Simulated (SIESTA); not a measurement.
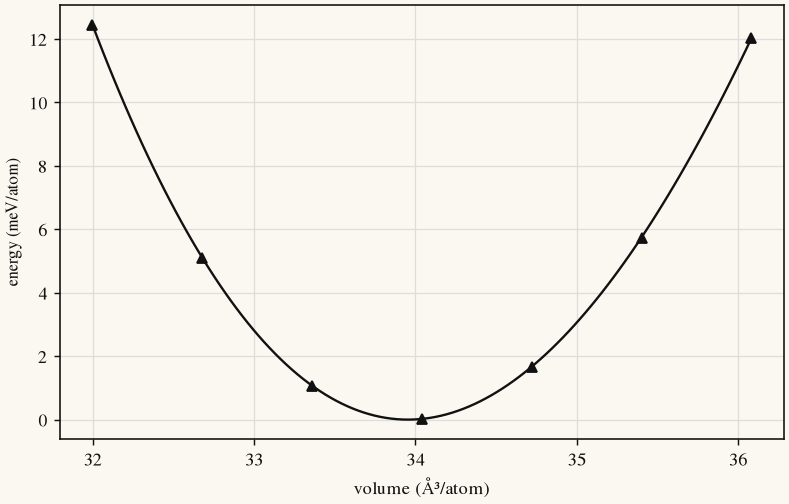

The figure shows the energy against volume.

Computed with SIESTA 5.4.2: DFT in numerical atomic orbitals with pseudopotentials, no spin polarisation; energies at scaled volumes of the given cell, shape and fractions fixed, counted from the fit's minimum, third-order Birch-Murnaghan fit. Level: PBEsol.

For which of these solids was it computed?
A. TaC, Fm-3m (No. 225)
B. P, Cmce (No. 64)
C. MgI₂, P-3m1 (No. 164)

Answer. C, MgI₂: energy from 0.03 meV/atom to 12.45 meV/atom, V0 33.95 Å³/atom, B0 32 GPa. The others give: P, energy from 0.32 meV/atom to 27.04 meV/atom, V0 20.7 Å³/atom, B0 73.3 GPa; TaC, energy from 0.48 meV/atom to 57.49 meV/atom, V0 11.06 Å³/atom, B0 335 GPa.

For MgI₂, limits of the calculation: mulliken charges of long orbitals; the atomic fractions, and in a volume scan the shape, are frozen while scaling, which makes layered, chain and framework solids too stiff.

For P, limits of the calculation: mulliken charges of long orbitals; the atomic fractions, and in a volume scan the shape, are frozen while scaling, which makes layered, chain and framework solids too stiff.

For TaC, limits of the calculation: mulliken charges of long orbitals; short basis over semicore shells.

Cost: 3 timed runs behind this (PBEsol equation of state; inputs of 2 to 4 atoms) took 2.9 to 14 min of wall time each, on one thread of various AMD EPYC, Arm Neoverse and Intel Xeon processors. The hosts were shared, so the times are rough.
